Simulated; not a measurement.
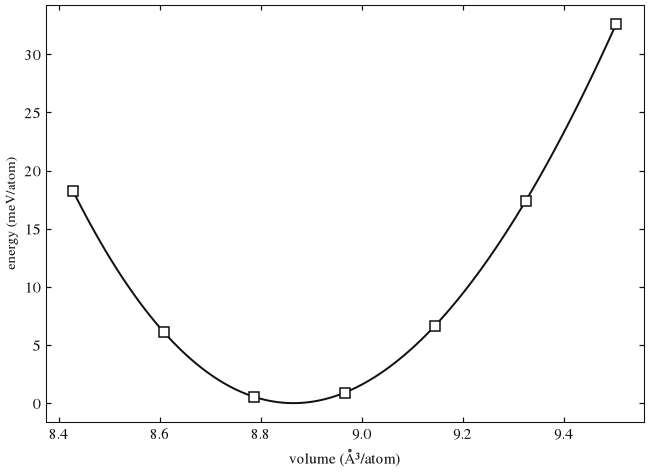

The figure shows the energy against volume.

Method: all-electron LAPW DFT, no spin polarisation; energies at scaled volumes of the given cell, shape and fractions fixed, counted from the fit's minimum, third-order Birch-Murnaghan fit. Level: LDA.

> For which of these solids was it computed?
A. Ir, P6_3/mmc (No. 194)
B. BN, P6_3/mmc (No. 194)
C. TiSe₂, P-3m1 (No. 164)

B, BN: energy from 0.55 meV/atom to 32.62 meV/atom, V0 8.865 Å³/atom, B0 252 GPa. The others give: TiSe₂, energy from 0.16 meV/atom to 73.72 meV/atom, V0 20.48 Å³/atom, B0 95 GPa; Ir, energy from 2 meV/atom to 184 meV/atom, V0 13.91 Å³/atom, B0 401 GPa.

For BN, limits of the calculation: shape and atomic fractions are frozen while scaling, which makes layered, chain and framework solids too stiff.

For Ir, limits of the calculation: shape and atomic fractions are frozen while scaling, which makes layered, chain and framework solids too stiff.

For TiSe₂, limits of the calculation: shape and atomic fractions are frozen while scaling, which makes layered, chain and framework solids too stiff.

Timing: 3 timed runs behind this (LDA equation of state; inputs of 2 to 4 atoms) took 27 s to 3.9 min of wall time each, on 1 to 2 threads of various AMD EPYC, Arm Neoverse and Intel Xeon processors. The hosts were shared, and the program was a development build.
